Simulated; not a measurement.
The structure in question:

```yaml
crystal:
  lattice:
    - [3.56565, 0.00000, 0.00000]
    - [-1.78283, 3.08795, 0.00000]
    - [0.00000, 0.00000, 14.64778]
  atoms:
    - { symbol: Te, position: [0.33333, 0.66667, 0.62782] }
    - { symbol: Te, position: [0.66667, 0.33333, 0.12782] }
    - { symbol: Te, position: [0.66667, 0.33333, 0.37218] }
    - { symbol: Te, position: [0.33333, 0.66667, 0.87218] }
    - { symbol: Mo, position: [0.33333, 0.66667, 0.25000] }
    - { symbol: Mo, position: [0.66667, 0.33333, 0.75000] }
```

**What does this file describe?**

The formula is Te$_{2}$Mo. The atoms follow space group P6_3/mmc (No. 194); the Bravais lattice is primitive hexagonal. Structure type: 2H molybdenite (MoS₂) type. It has 6 atoms to the cell (4 Te, 2 Mo). The polyhedra are MoTe6 trigonal prisms; they share edges. Each Te atom is coordinated by three Mo in a trigonal pyramidal arrangement at 2.73 Å. Around each Mo lie six Te in a trigonal prismatic arrangement at 2.73 Å. The contacts within bonding distance build Te2Mo layers parallel to (001).

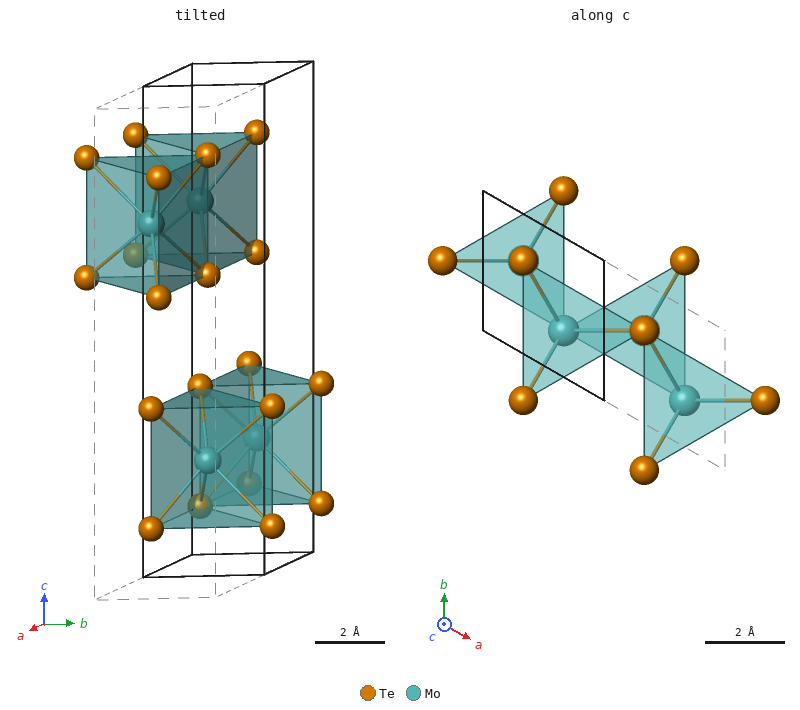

A polyhedral rendering, viewed slightly off an axis and along the c axis. The drawing covers 2×1×1 cells, and the solid lines enclose one conventional unit cell. A few atoms beyond the faces are included.

The initial geometry was a structure listed in the Materials Project. Earlier steps of the study may have refined or changed the cell and positions. A calculation with the program used it as input.

Timing: the PBE single point behind this (6 atoms in its input) took 0.72 s of wall time on 8 threads of Intel Xeon 6975P-C (Granite Rapids), with a peak memory of 0.75 GiB. Command: `dft run input.yaml --threads 8 --pin off --max-ram 20480MiB --backend cpu --events-out ev --progress --plain --runs-dir out`. The host was shared, so the time is rough. The program was a development build.
